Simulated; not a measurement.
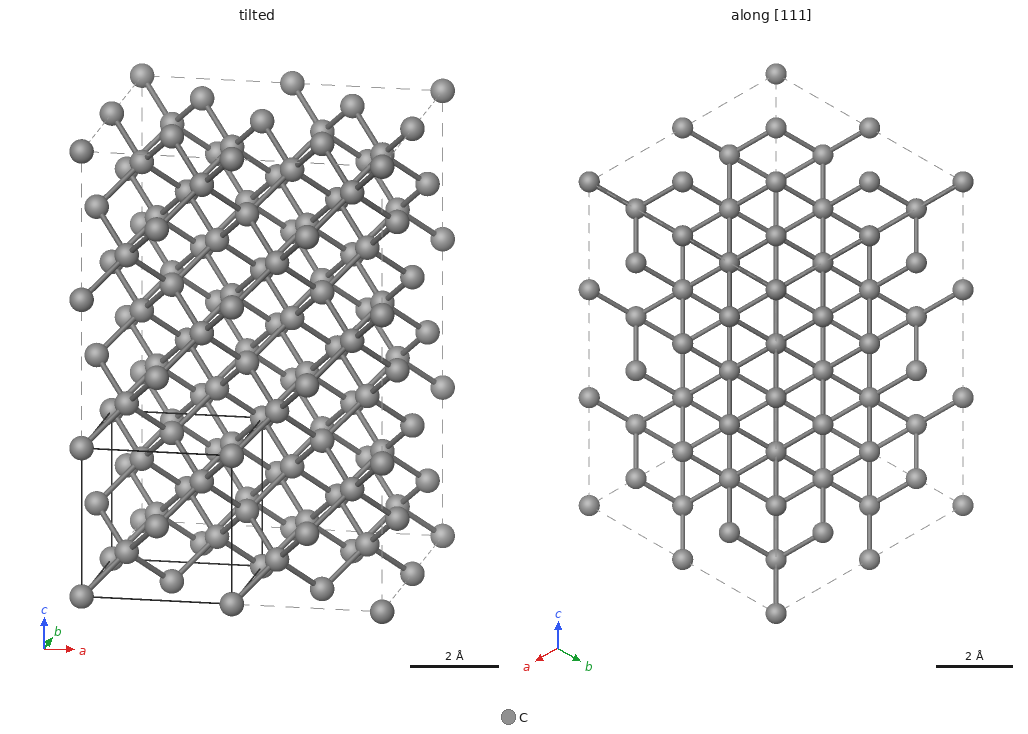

This ball-and-stick model is shown slightly off an axis and along [111]. The solid box is one conventional unit cell, and 2×2×3 cells are shown. Cell: a = 3.522 Å, b = 3.522 Å, c = 3.522 Å, α = 90.00°, β = 90.00°, γ = 90.00°.

The element is carbon. The symmetry is that of Fd-3m (No. 227), on a face-centred cubic lattice. The structure is of the kind named diamond. The cell holds eight atoms. About every C there are four C in a tetrahedral arrangement at about 1.5 Å. The bonds build a three-dimensional framework.

The cell started as a structure as deposited in the Crystallography Open Database. The cell was then strained or its atoms displaced on purpose. The program was used for an electronic-structure calculation on it.

At this level of theory the cell isn't at rest (compressed, at 13 GPa), so its distances can differ from those at equilibrium, the more so the softer the solid.

Time and hardware: the PBEsol single point behind this (2 atoms in its input) took 1.4 s (wall time) on one thread (processor not recorded). The command was `dft run input.yaml --threads 1 --pin off --max-ram 1331MiB --backend cpu --events-out ev --progress --plain --runs-dir out`. The program was a development build.
